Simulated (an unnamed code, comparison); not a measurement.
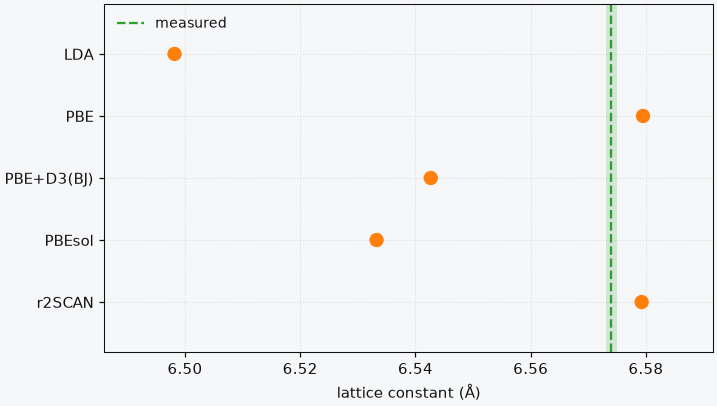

The figure shows the lattice constant c (I4/mmm, standard setting) by several levels of theory beside the measured value for LaC₂ (tetragonal CaC2-type), space group I4/mmm (No. 139).

How it was computed, with the unnamed code: density functional and related methods for the ideal system with static nuclei, beside a published experiment.

The measurement: powder XRD, Cu K alpha1; impurity phase in La2C3 sample.

Settings: LDA: 420 eV, k mesh 16×16×16, own relaxed cell; PBE: 420 eV, k mesh 16×16×16, own relaxed cell; PBE+D3(BJ): 420 eV, k mesh 16×16×16, own relaxed cell; PBEsol: 420 eV, k mesh 16×16×16, own relaxed cell; r2SCAN: 500 eV, k mesh 16×16×16, own relaxed cell.

Q: What is the measured value?

A: The measured value is 6.574 ± 0.001 Å.

Q: Which level comes nearest, and how far is each from the measurement?

A: About equally near: r2SCAN; PBE. From nearest to farthest: r2SCAN 6.579 (+0.1 %); PBE 6.579 (+0.1 %); PBE+D3(BJ) 6.543 (−0.5 %); PBEsol 6.533 (−0.6 %); LDA 6.498 (−1.2 %) (values in Å).

Q: Do the levels err to one side?

A: The measurement lies within the span of the levels: LDA falls short and PBE overshoots, the usual pattern of over- and underbinding.

Caveats: about the measurement: minority impurity phase (under 15%) in La2C3 sample, from weak reflections; about the measurement and the calculation: same quantity of the same phase, in the same tetragonal setting; measured on the minority LaC2 phase, which is the one computed; runs made as convergence tests (coarser mesh, lower cutoff, thinner slab) are left out here.

Notes kept with the whole set of runs made for this paper; some concern runs or levels that aren't shown here:
- Warning in the output of PBE, cutoff lowered to 240 eV probe on 6×6×6, PBE, cutoff lowered to 240 eV prerelax on 8×8×8, PBE, cutoff lowered to 240 eV relax on 16×16×16, PBE, cutoff lowered to 240 eV tightm on 16×16×16, PBE, cutoff lowered to 240 eV eos on 16×16×16: Warning: basis.ecutwfc = 240 eV is below the records' recommended 420 eV, and the density's cutoff is lower with it unless basis.ecutrho_ratio is high enough to keep the records' density cutoff: compare with a run at a higher cutoff
- Cells, moduli and phonons were computed without spin-orbit coupling.
- The crystal is metallic or has a gap under 0.25 eV in these runs, so it is treated with smearing and without the long-range dipole term; phonons and elastic constants depend on mesh and smearing, which were not converged separately.
- The levels marked 'coarse k mesh' or 'cutoff lowered' are unconverged on purpose, to show what the saving costs.
- The runs used are flagged as follows: more bands were taken in during the run (r2SCAN elastic on 16×16×16, LDA elastic on 16×16×16, PBE, cutoff lowered to 240 eV tightm on 16×16×16, PBE, cutoff lowered to 240 eV eos on 16×16×16); the cutoff lies below the one recommended for the datasets (PBE, cutoff lowered to 240 eV probe on 6×6×6, PBE, cutoff lowered to 240 eV prerelax on 8×8×8, PBE, cutoff lowered to 240 eV relax on 16×16×16, PBE, cutoff lowered to 240 eV tightm on 16×16×16).
- The levels differ in their occupations: smearing of 0.15 eV for PBE, coarse k mesh, PBE, cutoff lowered to 240 eV, LDA, PBE, PBEsol, r2SCAN; smearing of 0.1 eV for PBE+D3(BJ), PBE, r2SCAN.

Time and hardware: 25 of the runs behind this (unnamed code; inputs of 3 atoms) took 0.87 s to 19 min of wall time each (median 54 s), on 1 to 2 threads of various AMD EPYC, Arm Neoverse and Intel Xeon processors (where recorded). Among them: PBEsol single point, 0.91 s on one thread; LDA single point, 1.6 s on one thread; PBEsol cell relaxation (3 runs), 8 to 54 s each on one thread; r2SCAN cell relaxation, 98 s on 2 threads; LDA elastic-constant run, 10 min on one thread; r2SCAN elastic-constant run, 19 min on 2 threads. Launch command of the longest: `dft run input.yaml --threads 2 --pin off --max-ram 5120MiB --backend cpu --events-out ev --progress --plain --runs-dir out`. The times give a sense of scale, and aren't a controlled comparison. Some hosts were shared, and the unnamed code was a development build.
